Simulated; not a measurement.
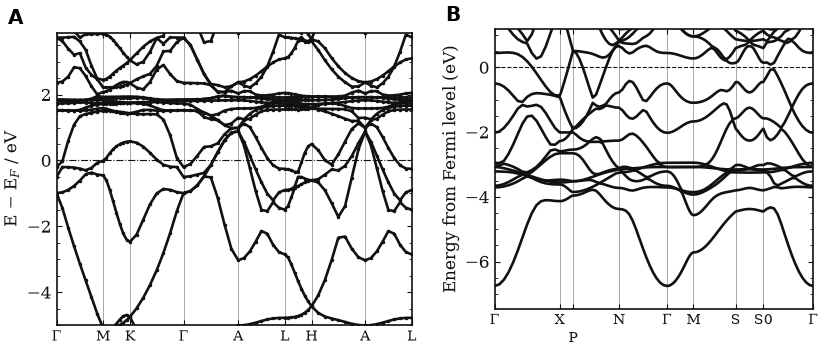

Two computed band structures (energies from the Fermi level, put mid-gap where there is a gap).

**Match each plot to its system.**
1. LaHg2, space group P-3m1 (No. 164), 3 atoms in the cell; PBEsol, the program
2. Zr2Cu, space group I4/mmm (No. 139), 3 atoms in the cell; LDA, the program

A is 1 (LaHg2: metal, path Γ–M–K–Γ–A–L–H–A–L); B is 2 (Zr2Cu: metal, path Γ–X–P–N–Γ–M–S–S0–Γ).

Run times: of two timed runs behind this (inputs of 3 atoms), the shorter took 55 s of wall time and the longer 61 s, on one thread of Arm Neoverse V1. The hosts were shared with other jobs. The program was a development build.
